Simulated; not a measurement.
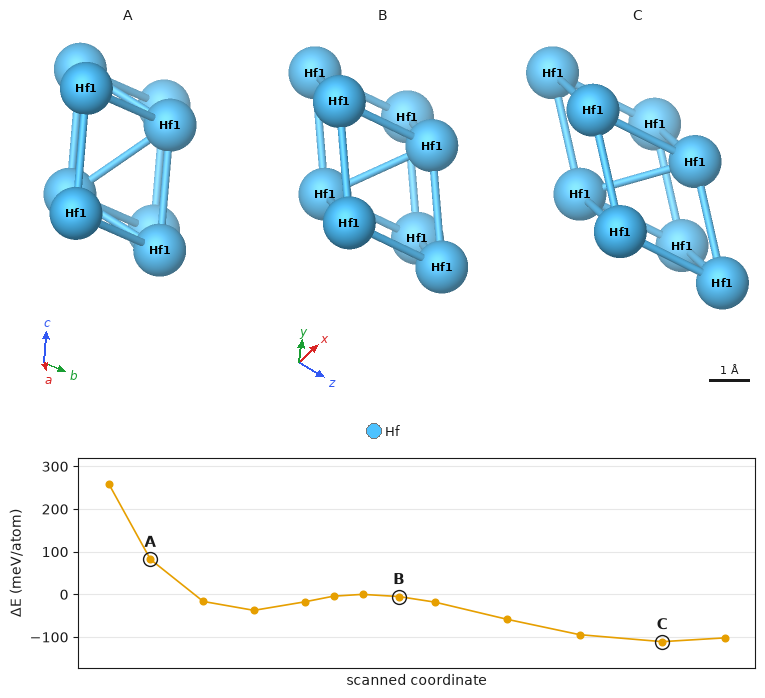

A scan of crystalline Hf (Im-3m) along one coordinate. x, y and z are the Cartesian axes of the input. Style: ball-and-stick. Shown: the cell of the calculation, slightly off an axis.

The calculation used DFT PBEsol, scalar-relativistic, plane waves, PAW. (plane-wave cutoff 420 eV; k-point mesh 20 × 20 × 20; occupations gaussian; smearing width 0.15 eV; no spin polarisation). Energies (free energies at the smearing named) are counted from the cell as listed in its source, which wasn't relaxed.

What is being scanned?

The ratio of the cell's length along z to its lengths across, counted as 1 for the reference, is changed at fixed volume (a tetragonal or Bain path), with the atoms kept at their fractional coordinates. In the frames the relative ratio is 0.707 (A), 1.05 (B), 1.414 (C). Of the computed points the lowest is at the relative ratio 1.414, −111 meV/atom. Further local minima among the points: 0.85 (−37 meV/atom). A local maximum lies at 1.00 (0 meV/atom). At the ends of the scan the energy is 258 meV/atom (0.65) and −102 meV/atom (1.50). The unrelaxed reference is under a pressure of −9.0 GPa. The distortion takes the space group from Im-3m to I4/mmm, except for Fm-3m at 1.414. At the relative ratio 1.50 the cell of the drawing goes a 3.126 → 3.251 Å, b 3.126 → 3.251 Å, c 3.126 → 3.251 Å, α 109.5° → 122.0°, β 109.5° → 122.0°, γ 109.5° → 86.6°.

Run times: 13 of the runs behind this (PBEsol single point) needed 4 to 6.2 s of wall time each (median 4.6 s), on one thread of AMD EPYC 9R45 (Zen 5) or Arm Neoverse V1. Launch command: `dft run input.yaml --threads 1 --pin off --max-ram 2560MiB --backend cpu --events-out ev --progress --plain --runs-dir out`. The hosts were shared, so the times are rough. The program was a development build.
